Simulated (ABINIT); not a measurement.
**Geometry relaxation, with input and output: MoS2 (part 3 of 3)**

Continued. System: MoS2 (P-6m2, 3 atoms in the cell). Method: Kohn-Sham DFT of a periodic cell, LDA, PseudoDojo NC SR LDA v0.4 stringent, no spin polarisation (ABINIT 10.8.3); cutoff 1088.46 eV, 8×8×2 k-mesh, fermi-dirac of 0.05 eV. The structure derives from a Materials Project entry.

Geometry of the input (Å; fractional positions):
```
3.1841  0.0000  0.0000
-1.5921  2.7575  0.0000
0.0000  0.0000  17.3346
Mo 0.0000  0.0000  0.0000
S  0.3333  0.6667  0.9105
S  0.3333  0.6667  0.0895
```

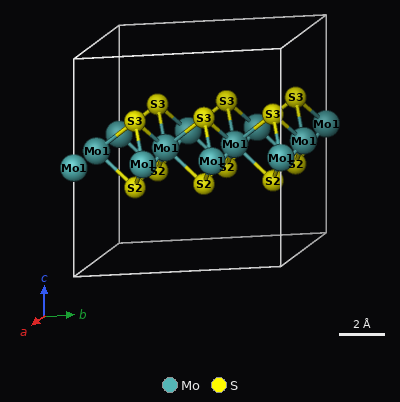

Figure 1. The geometry at step 3 of the log (ball-and-stick view of the 2 × 3 repeat of the cell, with the vacuum cut short, seen slightly off an axis; atoms are numbered from 1 in the order of the input).

Log, continued:
```
     iter   Etot(hartree)      deltaE(h)  residm     vres2
 ETOT  1  -92.299883798743    -9.230E+01 5.357E-01 3.036E+04
 ETOT  2  -92.265734001661     3.415E-02 3.248E-04 6.361E+03
 ETOT  3  -92.575564750525    -3.098E-01 3.391E-03 8.301E+03
 ETOT  4  -92.584512567444    -8.948E-03 6.920E-05 6.208E+03
 ETOT  5  -92.588339158646    -3.827E-03 3.003E-05 4.269E+03
 ETOT  6  -92.590859321839    -2.520E-03 1.713E-05 2.620E+03
 ETOT  7  -92.591128773540    -2.695E-04 3.498E-06 1.560E+03
 ETOT  8  -92.591545569665    -4.168E-04 2.800E-06 6.372E+02
 ETOT  9  -92.591705044358    -1.595E-04 2.375E-06 1.584E+02
 ETOT 10  -92.591682609295     2.244E-05 8.581E-07 4.012E+01
 ETOT 11  -92.591725807920    -4.320E-05 6.059E-07 2.811E+00
 ETOT 12  -92.591726117517    -3.096E-07 4.758E-08 7.818E-02
 ETOT 13  -92.591726219213    -1.017E-07 9.874E-09 4.413E-03
 ETOT 14  -92.591726258830    -3.962E-08 1.465E-09 9.387E-04
 ETOT 15  -92.591726263107    -4.277E-09 2.401E-10 1.125E-04
 ETOT 16  -92.591726263074     3.286E-11 3.257E-11 6.170E-05
 ETOT 17  -92.591726263326    -2.514E-10 1.185E-11 1.533E-05
 ETOT 18  -92.591726263315     1.033E-11 2.054E-12 9.357E-07
 ETOT 19  -92.591726263300     1.572E-11 1.436E-13 3.874E-08
 ETOT 20  -92.591726263301    -1.762E-12 2.163E-14 4.020E-09
 ETOT 21  -92.591726263333    -3.138E-11 2.037E-15 2.788E-10
 ETOT 22  -92.591726263300     3.274E-11 2.655E-16 5.919E-12
 ETOT 23  -92.591726263329    -2.861E-11 2.339E-17 3.497E-13

 At SCF step   23       vres2   =  3.50E-13 < tolvrs=  1.00E-12 =>converged.

 Cartesian components of stress tensor (hartree/bohr^3)
  sigma(1 1)= -7.11835965E-07  sigma(3 2)=  0.00000000E+00
  sigma(2 2)= -7.11835997E-07  sigma(3 1)=  0.00000000E+00
  sigma(3 3)= -5.50736889E-07  sigma(2 1)=  0.00000000E+00

--- !ResultsGS
iteration_state: {dtset: 1, itime: 5, icycle: 1, }
comment   : Summary of ground state results
lattice_vectors:
- [  5.8963575,   0.0000000,   0.0000000, ]
- [ -2.9481788,   5.1063954,   0.0000000, ]
- [  0.0000000,   0.0000000,  32.7683701, ]
lattice_lengths: [   5.89636,    5.89636,   32.76837, ]
lattice_angles: [ 90.000,  90.000, 120.000, ] # degrees, (23, 13, 12)
lattice_volume:   9.8662722E+02
convergence: {deltae: -2.861E-11, res2:  3.497E-13, residm:  2.339E-17, diffor: null, }
etotal    :  -9.25917263E+01
entropy   :   0.00000000E+00
fermie    :  -6.97177573E-03
cartesian_stress_tensor: # hartree/bohr^3
- [ -7.11835965E-07,   0.00000000E+00,   0.00000000E+00, ]
- [  0.00000000E+00,  -7.11835997E-07,   0.00000000E+00, ]
- [  0.00000000E+00,   0.00000000E+00,  -5.50736889E-07, ]
pressure_GPa:   1.9363E-02
xred      :
- [ -6.2774E-28,  -3.1387E-28,   0.0000E+00, Mo]
- [  3.3333E-01,   6.6667E-01,   9.1044E-01,  S]
- [  3.3333E-01,   6.6667E-01,   8.9561E-02,  S]
cartesian_forces: # hartree/bohr
- [  2.43553319E-28,   1.40615574E-28,  -0.00000000E+00, ]
- [ -1.21776660E-28,  -7.03077872E-29,  -9.31428251E-05, ]
- [ -1.21776660E-28,  -7.03077872E-29,   9.31428251E-05, ]
force_length_stats: {min:   2.81231149E-28, max:   9.31428251E-05, mean:   6.20952167E-05, }
...

 Integrated electronic density in atomic spheres:
 ------------------------------------------------
 Atom  Sphere_radius  Integrated_density
    1        2.00000         10.54245215
    2        2.00000          3.94358792
    3        2.00000          3.94358792

---OUTPUT-----------------------------------------------------------------------

 Cartesian coordinates (xcart) [bohr]
 -2.77601624310497E-27 -1.60273372520263E-27  0.00000000000000E+00
 -1.09104531878802E-16  3.40426361842570E+00  2.98336176585036E+01
 -1.09104531878802E-16  3.40426361842570E+00  2.93475246072176E+00
 Reduced coordinates (xred)
 -6.27735845356187E-28 -3.13867922669634E-28  0.00000000000000E+00
  3.33333333333333E-01  6.66666666666667E-01  9.10439474101279E-01
  3.33333333333333E-01  6.66666666666667E-01  8.95605258987209E-02
 Cartesian forces (fcart) [Ha/bohr]; max,rms= 9.31428E-05 4.39079E-05 (free atoms)
  2.43553319201870E-28  1.40615574400700E-28 -0.00000000000000E+00
 -1.21776659600935E-28 -7.03077872003499E-29 -9.31428251165175E-05
 -1.21776659600935E-28 -7.03077872003499E-29  9.31428251165175E-05
 Gradient of E wrt nuclear positions in reduced coordinates (gred)
 -1.43607745234901E-27 -5.03147695474591E-44 -0.00000000000000E+00
  7.18038726174503E-28  3.89848139983477E-45  3.05213856736833E-03
  7.18038726174503E-28  3.89848139983477E-45 -3.05213856736833E-03
 Scale of Primitive Cell (acell) [bohr]
  5.89635754936564E+00  5.89635754944510E+00  3.27683701192254E+01
 Real space primitive translations (rprimd) [bohr]
  5.89635754936564E+00  0.00000000000000E+00  0.00000000000000E+00
 -2.94817877468282E+00  5.10639542763856E+00  0.00000000000000E+00
  0.00000000000000E+00  0.00000000000000E+00  3.27683701192254E+01
 Unitary Cell Volume (ucvol) [Bohr^3]=  9.86627221643247E+02
 Angles (23,13,12)= [degrees]
  9.00000000000000E+01  9.00000000000000E+01  1.19999999999554E+02
 Lengths [Bohr]
  5.89635754936564E+00  5.89635754944510E+00  3.27683701192254E+01
 Stress tensor in cartesian coordinates (strten) [Ha/bohr^3]
 -7.11835965419854E-07  0.00000000000000E+00  0.00000000000000E+00
  0.00000000000000E+00 -7.11835997228936E-07  0.00000000000000E+00
  0.00000000000000E+00  0.00000000000000E+00 -5.50736888671379E-07
 Total energy (etotal) [Ha]= -9.25917262633286E+01

 Difference of energy with previous step (new-old):
           Absolute (Ha)=-3.05807E-04
           Relative     =-3.30275E-06

--- Iteration: ( 6/50) Internal Cycle: (1/1)
--------------------------------------------------------------------------------

---SELF-CONSISTENT-FIELD CONVERGENCE--------------------------------------------

--- !BeginCycle
iteration_state: {dtset: 1, itime: 6, icycle: 1, }
solver: {iscf: 7, nstep: 80, nline: 4, wfoptalg: 0, }
tolerances: {tolvrs: 1.00E-12, }
...

     iter   Etot(hartree)      deltaE(h)  residm     vres2
 ETOT  1  -92.591478417752    -9.259E+01 7.005E-08 2.633E+01
 ETOT  2  -92.591399864762     7.855E-05 1.385E-07 5.800E+00
 ETOT  3  -92.591699495757    -2.996E-04 2.831E-06 7.782E+00
 ETOT  4  -92.591720249858    -2.075E-05 7.361E-08 4.881E+00
 ETOT  5  -92.591724355827    -4.106E-06 2.069E-08 3.186E+00
 ETOT  6  -92.591725552379    -1.197E-06 1.245E-08 1.919E+00
 ETOT  7  -92.591726057094    -5.047E-07 4.508E-09 9.602E-01
 ETOT  8  -92.591726308253    -2.512E-07 2.853E-09 3.857E-01
 ETOT  9  -92.591726359212    -5.096E-08 1.359E-09 1.210E-01
 ETOT 10  -92.591726373496    -1.428E-08 5.874E-10 1.606E-02
 ETOT 11  -92.591726379087    -5.590E-09 1.245E-10 4.127E-04
 ETOT 12  -92.591726378669     4.177E-10 9.425E-12 4.757E-05
 ETOT 13  -92.591726379480    -8.115E-10 1.198E-11 1.954E-06
 ETOT 14  -92.591726379559    -7.830E-11 7.175E-13 2.706E-07
 ETOT 15  -92.591726379543     1.550E-11 2.280E-14 1.684E-07
 ETOT 16  -92.591726379543     2.132E-13 5.482E-15 8.572E-08
 ETOT 17  -92.591726379547    -4.178E-12 1.177E-15 3.544E-08
 ETOT 18  -92.591726379566    -1.886E-11 4.574E-16 2.153E-08
 ETOT 19  -92.591726379567    -8.953E-13 1.488E-16 1.287E-08
 ETOT 20  -92.591726379611    -4.420E-11 6.260E-17 7.454E-09
 ETOT 21  -92.591726379603     8.185E-12 2.219E-17 3.569E-09
 ETOT 22  -92.591726379558     4.455E-11 2.224E-17 1.496E-09
 ETOT 23  -92.591726379597    -3.908E-11 8.353E-18 8.539E-10
 ETOT 24  -92.591726379556     4.144E-11 3.439E-18 1.744E-10
 ETOT 25  -92.591726379584    -2.801E-11 2.415E-18 7.749E-12
 ETOT 26  -92.591726379558     2.615E-11 1.734E-19 3.393E-13

 At SCF step   26       vres2   =  3.39E-13 < tolvrs=  1.00E-12 =>converged.

 Cartesian components of stress tensor (hartree/bohr^3)
  sigma(1 1)= -1.39616894E-08  sigma(3 2)=  0.00000000E+00
  sigma(2 2)= -1.39617213E-08  sigma(3 1)=  0.00000000E+00
  sigma(3 3)= -1.33186558E-08  sigma(2 1)=  0.00000000E+00

--- !ResultsGS
iteration_state: {dtset: 1, itime: 6, icycle: 1, }
comment   : Summary of ground state results
lattice_vectors:
- [  5.8972037,   0.0000000,   0.0000000, ]
- [ -2.9486019,   5.1071282,   0.0000000, ]
- [  0.0000000,   0.0000000,  32.7688916, ]
lattice_lengths: [   5.89720,    5.89720,   32.76889, ]
lattice_angles: [ 90.000,  90.000, 120.000, ] # degrees, (23, 13, 12)
lattice_volume:   9.8692613E+02
convergence: {deltae:  2.615E-11, res2:  3.393E-13, residm:  1.734E-19, diffor: null, }
etotal    :  -9.25917264E+01
entropy   :   0.00000000E+00
fermie    :  -7.03964703E-03
cartesian_stress_tensor: # hartree/bohr^3
- [ -1.39616894E-08,   0.00000000E+00,   0.00000000E+00, ]
- [  0.00000000E+00,  -1.39617213E-08,   0.00000000E+00, ]
- [  0.00000000E+00,   0.00000000E+00,  -1.33186558E-08, ]
pressure_GPa:   4.0446E-04
xred      :
- [ -5.7056E-28,  -2.8528E-28,   0.0000E+00, Mo]
- [  3.3333E-01,   6.6667E-01,   9.1044E-01,  S]
- [  3.3333E-01,   6.6667E-01,   8.9563E-02,  S]
cartesian_forces: # hartree/bohr
- [  2.43518372E-28,   1.40595398E-28,  -0.00000000E+00, ]
- [ -1.21759186E-28,  -7.02976989E-29,  -2.80887661E-06, ]
- [ -1.21759186E-28,  -7.02976989E-29,   2.80887661E-06, ]
force_length_stats: {min:   2.81190796E-28, max:   2.80887661E-06, mean:   1.87258440E-06, }
...

 Integrated electronic density in atomic spheres:
 ------------------------------------------------
 Atom  Sphere_radius  Integrated_density
    1        2.00000         10.53781464
    2        2.00000          3.94406144
    3        2.00000          3.94406144

---OUTPUT-----------------------------------------------------------------------

 Cartesian coordinates (xcart) [bohr]
 -2.52351641493773E-27 -1.45695288144256E-27  0.00000000000000E+00
  3.89095473231656E-17  3.40475215878579E+00  2.98340003318688E+01
  3.89095473231656E-17  3.40475215878579E+00  2.93489127410443E+00
 Reduced coordinates (xred)
 -5.70556607758652E-28 -2.85278303871637E-28  0.00000000000000E+00
  3.33333333333333E-01  6.66666666666667E-01  9.10436663241626E-01
  3.33333333333333E-01  6.66666666666667E-01  8.95633367583739E-02
 Cartesian forces (fcart) [Ha/bohr]; max,rms= 2.80888E-06 1.32412E-06 (free atoms)
  2.43518372274542E-28  1.40595397782800E-28 -0.00000000000000E+00
 -1.21759186137271E-28 -7.02976988914000E-29 -2.80887660502100E-06
 -1.21759186137271E-28 -7.02976988914000E-29  2.80887660502100E-06
 Gradient of E wrt nuclear positions in reduced coordinates (gred)
 -1.43607745234901E-27  5.82486687869657E-44 -0.00000000000000E+00
  7.18038726174503E-28  3.69856058079706E-44  9.20437730044875E-05
  7.18038726174503E-28  3.69856058079706E-44 -9.20437730044875E-05
 Scale of Primitive Cell (acell) [bohr]
  5.89720372609084E+00  5.89720372617032E+00  3.27688916059733E+01
 Real space primitive translations (rprimd) [bohr]
  5.89720372609084E+00  0.00000000000000E+00  0.00000000000000E+00
 -2.94860186304542E+00  5.10712823817869E+00  0.00000000000000E+00
  0.00000000000000E+00  0.00000000000000E+00  3.27688916059733E+01
 Unitary Cell Volume (ucvol) [Bohr^3]=  9.86926126533672E+02
 Angles (23,13,12)= [degrees]
  9.00000000000000E+01  9.00000000000000E+01  1.19999999999554E+02
 Lengths [Bohr]
  5.89720372609084E+00  5.89720372617031E+00  3.27688916059733E+01
 Stress tensor in cartesian coordinates (strten) [Ha/bohr^3]
 -1.39616894366231E-08  0.00000000000000E+00  0.00000000000000E+00
  0.00000000000000E+00 -1.39617212518853E-08  0.00000000000000E+00
  0.00000000000000E+00  0.00000000000000E+00 -1.33186557636561E-08
 Total energy (etotal) [Ha]= -9.25917263795578E+01

 Difference of energy with previous step (new-old):
           Absolute (Ha)=-1.16229E-07
           Relative     =-1.25529E-09

 At Broyd/MD step   6, gradients are converged :
  max grad (force/stress) = 2.8089E-06 < tolmxf= 2.0000E-05 ha/bohr (free atoms)

================================================================================

 ----iterations are completed or convergence reached----

 Mean square residual over all n,k,spin=   21.277E-21; max=  17.337E-20
 reduced coordinates (array xred) for    3 atoms
      -0.000000000000     -0.000000000000      0.000000000000
       0.333333333333      0.666666666667      0.910436663242
       0.333333333333      0.666666666667      0.089563336758
 rms dE/dt=  4.3390E-05; max dE/dt=  9.2044E-05; dE/dt below (all hartree)
    1       0.000000000000      0.000000000000      0.000000000000
    2       0.000000000000      0.000000000000      0.000092043773
    3       0.000000000000      0.000000000000     -0.000092043773

 cartesian coordinates (angstrom) at end:
    1     -0.00000000000000    -0.00000000000000     0.00000000000000
    2      0.00000000000000     1.80171724997993    15.78747307498711
    3      0.00000000000000     1.80171724997993     1.55307757768051

 cartesian forces (hartree/bohr) at end:
    1      0.00000000000000     0.00000000000000    -0.00000000000000
    2     -0.00000000000000    -0.00000000000000    -0.00000280887661
    3     -0.00000000000000    -0.00000000000000     0.00000280887661
 frms,max,avg= 1.3241171E-06 2.8088766E-06   0.000E+00  0.000E+00  0.000E+00 h/b

 cartesian forces (eV/Angstrom) at end:
    1      0.00000000000000     0.00000000000000    -0.00000000000000
    2     -0.00000000000000    -0.00000000000000    -0.00014443824241
    3     -0.00000000000000    -0.00000000000000     0.00014443824241
 frms,max,avg= 6.8088840E-05 1.4443824E-04   0.000E+00  0.000E+00  0.000E+00 e/A
 length scales=  5.897203726091  5.897203726170 32.768891605973 bohr
              =  3.120665817782  3.120665817824 17.340550652668 angstroms
 Fermi (or HOMO) energy (hartree) =  -0.00704   Average Vxc (hartree)=  -0.17001
 Eigenvalues (hartree) for nkpt=  20  k points:
 kpt#   1, nband= 17, wtk=  0.00781, kpt=  0.0000  0.0000  0.0000 (reduced coord)
  -2.26967   -1.32367   -1.31281   -1.31281   -0.56594   -0.51462   -0.25595   -0.13859
  -0.13859   -0.11089   -0.09510   -0.09510   -0.04554    0.06704    0.06704    0.07754
   0.07754
      occupation numbers for kpt#   1
   2.00000    2.00000    2.00000    2.00000    2.00000    2.00000    2.00000    2.00000
   2.00000    2.00000    2.00000    2.00000    2.00000    0.00000    0.00000    0.00000
   0.00000
 prteigrs : prtvol=0 or 1, do not print more k-points.

--- !EnergyTerms
iteration_state     : {dtset: 1, itime: 6, icycle: 1, }
comment             : Components of total free energy in Hartree
kinetic             :  3.00795605014801E+01
hartree             :  2.34472555326393E+02
xc                  : -1.66519658208444E+01
Ewald energy        :  1.57403629554906E+02
psp_core            :  8.73737726221370E-01
local_psp           : -5.10448201665601E+02
non_local_psp       :  1.16789579978982E+01
internal            : -9.25917263795467E+01
'-kT*entropy'       : -1.10069306584559E-11
total_energy        : -9.25917263795578E+01
total_energy_eV     : -2.51954922969633E+03
band_energy         : -1.65708331193298E+01
...

 rms coord change=  3.3166E-05   atom, delta coord (reduced):
     1       -0.000000000000     -0.000000000000      0.000000000000
     2        0.000000000000      0.000000000000     -0.000070356758
     3        0.000000000000      0.000000000000      0.000070356758

 Cartesian components of stress tensor (hartree/bohr^3)
  sigma(1 1)= -1.39616894E-08  sigma(3 2)=  0.00000000E+00
  sigma(2 2)= -1.39617213E-08  sigma(3 1)=  0.00000000E+00
  sigma(3 3)= -1.33186558E-08  sigma(2 1)=  0.00000000E+00

-Cartesian components of stress tensor (GPa)         [Pressure=  4.0446E-04 GPa]
- sigma(1 1)= -4.10767085E-04  sigma(3 2)=  0.00000000E+00
- sigma(2 2)= -4.10768021E-04  sigma(3 1)=  0.00000000E+00
- sigma(3 3)= -3.91848381E-04  sigma(2 1)=  0.00000000E+00

== END DATASET(S) ==============================================================
================================================================================

 -outvars: echo values of variables after computation  --------
            acell      5.8972037261E+00  5.8972037262E+00  3.2768891606E+01 Bohr
           etotal     -9.2591726380E+01
            fcart      2.4351837227E-28  1.4059539778E-28 -0.0000000000E+00
                      -1.2175918614E-28 -7.0297698891E-29 -2.8088766050E-06
                      -1.2175918614E-28 -7.0297698891E-29  2.8088766050E-06
            rprim      1.0000000000E+00  0.0000000000E+00  0.0000000000E+00
                      -4.9999999999E-01  8.6602540379E-01  0.0000000000E+00
                       0.0000000000E+00  0.0000000000E+00  1.0000000000E+00
           strten     -1.3961689437E-08 -1.3961721252E-08 -1.3318655764E-08
                       0.0000000000E+00  0.0000000000E+00  0.0000000000E+00
           xangst     -1.3353873772E-27 -7.7098626170E-28  0.0000000000E+00
                       2.0590045716E-17  1.8017172500E+00  1.5787473075E+01
                       2.0590045716E-17  1.8017172500E+00  1.5530775777E+00
             xred     -5.7055660776E-28 -2.8527830387E-28  0.0000000000E+00
                       3.3333333333E-01  6.6666666667E-01  9.1043666324E-01
                       3.3333333333E-01  6.6666666667E-01  8.9563336758E-02
 Calculation completed.
```

Trajectory as extended XYZ (Å, eV, eV/Å), 6 frames, from step=0 to step=5:
```
3
Lattice="3.1841 0.0000 0.0000 -1.5921 2.7575 0.0000 0.0000 0.0000 17.3346" Properties=species:S:1:pos:R:3:forces:R:3 step=0 energy=-2519.50374
Mo    0.0000    0.0000    0.0000    0.0000   0.0000   0.0000
S     0.0000    1.8384   15.7833    0.0000   0.0000   0.3846
S     0.0000    1.8384    1.5513    0.0000   0.0000  -0.3846
3
Lattice="3.1764 0.0000 0.0000 -1.5882 2.7508 0.0000 0.0000 0.0000 17.3124" Properties=species:S:1:pos:R:3:forces:R:3 step=1 energy=-2519.51741
Mo    0.0000    0.0000    0.0000    0.0000   0.0000   0.0000
S     0.0000    1.8339   15.7670    0.0000   0.0000   0.2241
S     0.0000    1.8339    1.5454    0.0000   0.0000  -0.2241
3
Lattice="3.1484 0.0000 0.0000 -1.5742 2.7266 0.0000 0.0000 0.0000 17.2547" Properties=species:S:1:pos:R:3:forces:R:3 step=2 energy=-2519.53825
Mo    0.0000    0.0000    0.0000    0.0000   0.0000   0.0000
S     0.0000    1.8177   15.7247    0.0000   0.0000  -0.2713
S     0.0000    1.8177    1.5300    0.0000   0.0000   0.2713
3
Lattice="3.1441 0.0000 0.0000 -1.5721 2.7229 0.0000 0.0000 0.0000 17.2643" Properties=species:S:1:pos:R:3:forces:R:3 step=3 energy=-2519.54090
Mo    0.0000    0.0000    0.0000    0.0000   0.0000   0.0000
S     0.0000    1.8153   15.7317    0.0000   0.0000  -0.2486
S     0.0000    1.8153    1.5326    0.0000   0.0000   0.2486
3
Lattice="3.1202 0.0000 0.0000 -1.5601 2.7022 0.0000 0.0000 0.0000 17.3403" Properties=species:S:1:pos:R:3:forces:R:3 step=4 energy=-2519.54923
Mo    0.0000    0.0000    0.0000    0.0000   0.0000   0.0000
S     0.0000    1.8015   15.7873    0.0000   0.0000  -0.0048
S     0.0000    1.8015    1.5530    0.0000   0.0000   0.0048
3
Lattice="3.1207 0.0000 0.0000 -1.5603 2.7026 0.0000 0.0000 0.0000 17.3406" Properties=species:S:1:pos:R:3:forces:R:3 step=5 energy=-2519.54923
Mo    0.0000    0.0000    0.0000    0.0000   0.0000   0.0000
S     0.0000    1.8017   15.7875    0.0000   0.0000  -0.0001
S     0.0000    1.8017    1.5531    0.0000   0.0000   0.0001
```

Results in brief:

- outcome: converged
- space group (tolerance 0.01 Å): P-6m2 (187)
- electrons treated: 26
- free energy: −2519.5492 eV
- Fermi energy: −0.192 eV
- gap on the k-point mesh: 2.15 eV
- pressure: 0.00 GPa
- final volume: 146.25 Å³
- largest force (length of the vector) at the end: under 0.001 eV/Å
- final cell: a = 3.121 Å, b = 3.121 Å, c = 17.341 Å, α = 90.00°, β = 90.00°, γ = 120.00°
- hardware: 4 threads of Arm Neoverse V2, 24 GiB of memory available, shared host
